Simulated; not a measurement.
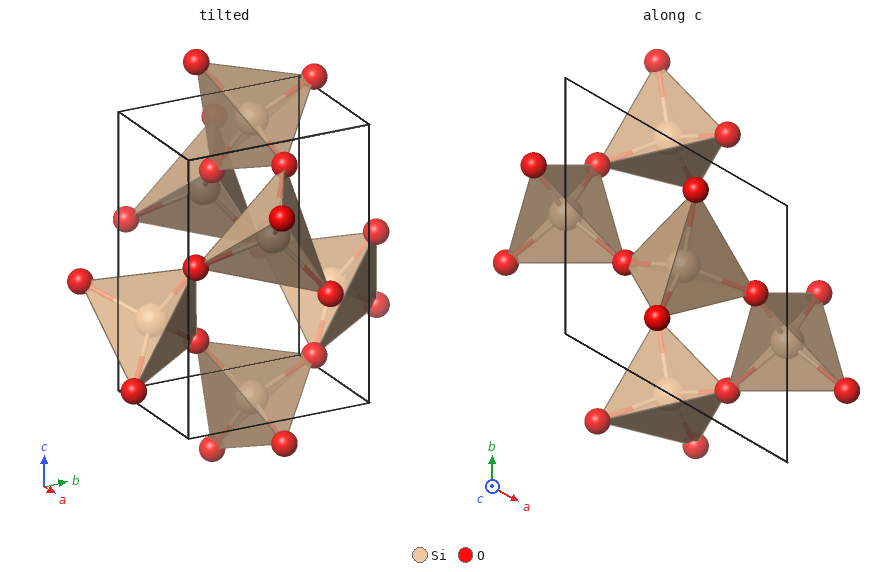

An orthographic polyhedral view of the structure, slightly off an axis and along the c axis. The lines enclose the conventional unit cell; boundary atoms appear with their images. A few atoms beyond the faces are included.

SiO2, space group P3_121 (No. 152), a = 4.920 Å, b = 4.920 Å, c = 5.415 Å, α = 90.00°, β = 90.00°, γ = 120.00°. The cell started as a structure listed in the Materials Project. Earlier steps of the study, as a rule a relaxation of our own, may have changed the cell and positions, so they can lie some per cent off the listed ones. A calculation with the program used it as input.

This one geometry was computed with an electronic-structure code (DFT, plane waves, PAW) at four levels of theory: HSE06, PBE, r2SCAN and PBE0. It was relaxed beforehand with r2SCAN.

### Which level gives the highest pressure at this volume, and what does that say about its equilibrium volume?

Highest: PBE (5.5 GPa), which points to the largest equilibrium volume. Lowest, with the smallest volume: HSE06 (0.2 GPa), r2SCAN (0.0 GPa) and PBE0 (0.0 GPa). Levels within 0.5 GPa of each other can't be told apart.

### How does the band gap change with the level of theory?

PBE: a gap of 5.95 eV, indirect; r2SCAN: a gap of 6.60 eV, indirect; HSE06: a gap of 7.79 eV, indirect; PBE0: a gap of 8.55 eV, indirect.

### Collect the results in a table.

| level | cutoff (eV) | k-mesh of the run's cell | gap (eV) | pressure (GPa) |
| --- | --- | --- | --- | --- |
| HSE06 | 420 | 6×6×4 | 7.79 | 0.2 |
| PBE | 420 | 6×6×6 | 5.95 | 5.5 |
| r2SCAN | 500 | 6×6×6 | 6.60 | 0.0 |
| PBE0 | 420 | 6×6×4 | 8.55 | 0.0 |

Gaps are taken on the k-mesh, the band path or extra points of each run.

Wall time of the runs with 9 atoms in the input: PBE band structure, 13 s; r2SCAN single point, 17 s; HSE06 single point, 3.9 min; PBE0 single point, 3.9 min. They ran on 4 threads of Arm Neoverse N1. Launch command: `dft run input.yaml --threads 4 --pin off --max-ram 6451MiB --backend cpu --events-out ev --progress --plain --runs-dir out`. This isn't a like-for-like benchmark. The hosts were shared with other jobs. The program was a development build.
